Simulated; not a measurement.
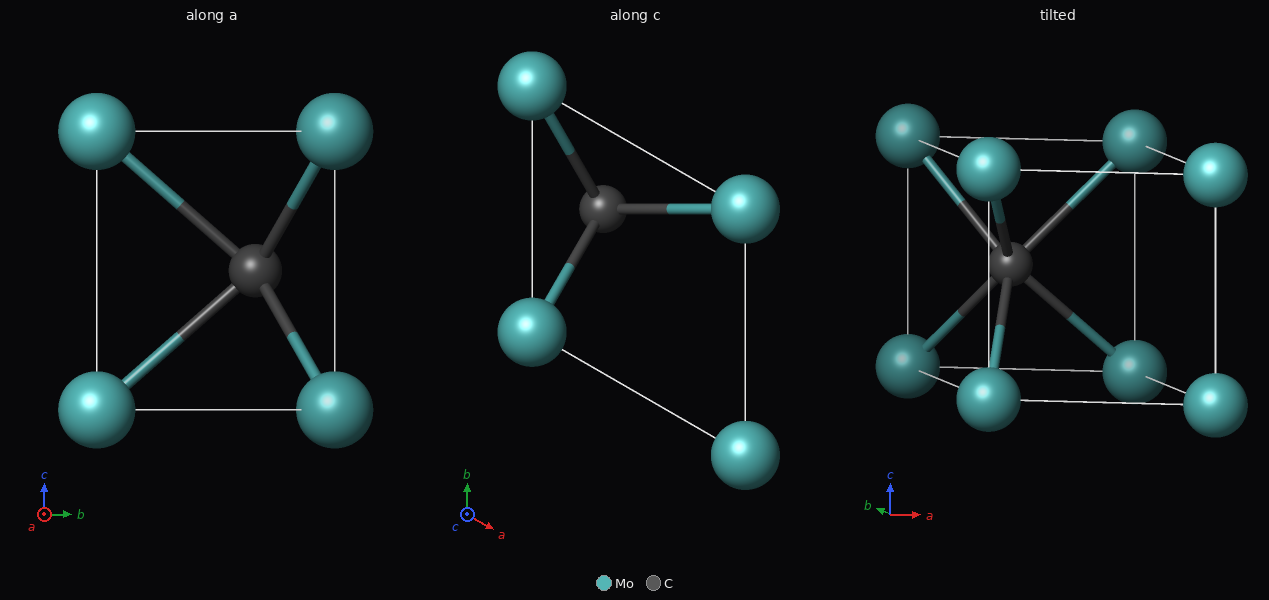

This ball-and-stick model is shown along the a axis, along the c axis and slightly off an axis. The conventional unit cell is outlined; an atom on or near a face, edge or corner is repeated at each equivalent position.

Unit-cell dimensions: a = 2.892 Å, b = 2.892 Å, c = 2.931 Å, α = 90.00°, β = 90.00°, γ = 120.00°.

Which compound is drawn?

Answer. MoC. The cell holds 1 Mo, 1 C, counting shared atoms by their share.

Name the space group.

Answer. P-6m2 (No. 187), with Mo on 1a and C on 1d.

What structure family is shown?

Answer. Tungsten carbide (WC) type.

What are the neighbours of C?

Answer. Each C has six Mo in a trigonal prismatic arrangement at about 2.2 Å.

Origin of the cell: a structure listed in the Materials Project. Later steps of the study changed the cell or its atoms. A calculation with the program used it as input.

At this level of theory the cell isn't at rest (stretched, at -16 GPa), so its distances can differ from those at equilibrium, the more so the softer the solid.

Cost: the PBEsol single point behind this (2 atoms in its input) took 9.7 s on one thread (processor not recorded). The command was `dft run input.yaml --threads 1 --pin off --max-ram 1331MiB --backend cpu --events-out ev --progress --plain --runs-dir out`. The program was a development build.
